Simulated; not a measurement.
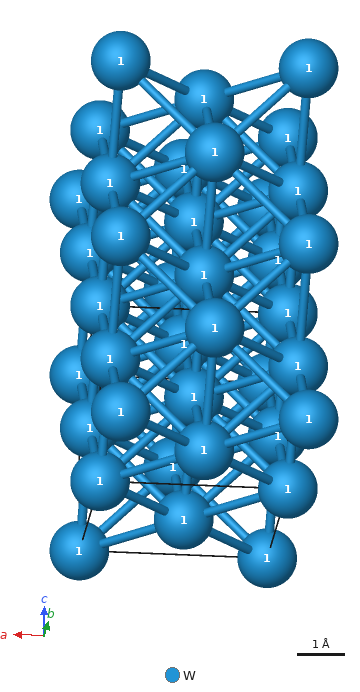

Reference structure: a symmetric starting cell of W. The picture is a ball-and-stick view of the conventional cell (4 times the calculation's cell), repeated 1 × 2 × 2 with one cell outlined, seen from a free direction. Lengths and directions refer to the drawn axes.

The calculation used DFT PBE, scalar-relativistic, plane waves, PAW. (plane-wave cutoff 420 eV; k-point mesh 18 × 18 × 18; occupations gaussian; smearing width 0.1 eV; no spin polarisation)

The variant: The cell is strained by −9.8 % along [1 −1 −1] and +8.2 % across it (volume +5.7 %), the atoms keeping their fractional coordinates. No relaxation follows. The starting cell wasn't computed here and needn't be at equilibrium, so the pressure needn't be due to the change alone.

### What does the calculation give for the changed structure?

Near-neighbour distances before and after: W–W 2.871 → 2.773 to 3.107 Å. The space group (tolerance 0.01 Å) goes from Fm-3m (No. 225) to R-3m (No. 166). The pressure is −14.8 GPa (not all of it need come from the change, since the unchanged cell can be under pressure at this level too). The principal stresses (compression positive) are −10.8 GPa along [1 −1 −1] and −16.8 GPa across it. All forces vanish by symmetry.

The changed structure in the same view:

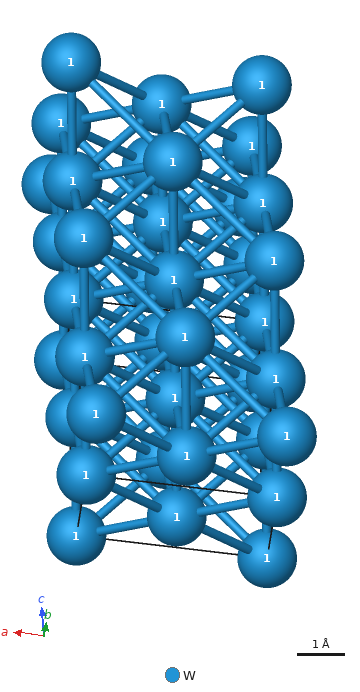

The PBE single point behind this took 7 s of wall time on one thread (processor not recorded). Command: `dft run input.yaml --threads 1 --pin off --max-ram 1331MiB --backend cpu --events-out ev --progress --plain --runs-dir out`. The program was a development build.
